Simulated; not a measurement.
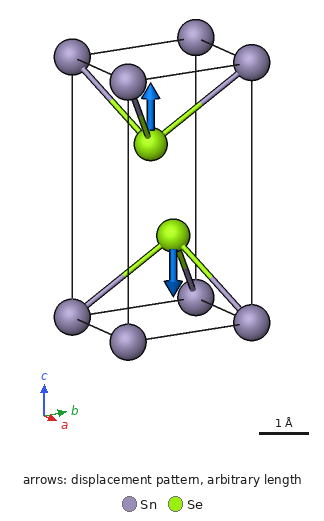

Phonons of crystalline SnSe2 relaxed at 8 GPa, at the zone centre. The optical levels lie at 158 (×4), 173, 241 cm⁻¹. One mode is drawn. Displacements are drawn as blue arrows; their common scale and sign are arbitrary. Style: ball-and-stick. Shown: the cell of the calculation, slightly off an axis.

The calculation used an electronic-structure code, DFT PBE+D3(BJ), scalar-relativistic, plane waves, PAW. Set-up: plane-wave cutoff 420 eV; k-point mesh 12 × 12 × 8; occupations fermi dirac; smearing width 0.15 eV; target pressure 8 GPa; no spin polarisation.

The frequencies depend somewhat on the k-mesh and the smearing.

Q: To which level does it belong?

A: The level at 173 cm⁻¹. This is the A₁g mode, optical level 2 of 3, counted from below (close levels taken together), Raman-active by symmetry. The Sn atoms stay at rest; all motion is along c; atoms of one kind move against one another, with no net shift of their sublattice.

Timing: the PBE+D3(BJ) phonon run behind this took 4.8 min of wall time on one thread of Intel Xeon Platinum 8375C (Ice Lake), with a peak memory of 2.1 GiB. The host was shared with other jobs. The program was a development build.
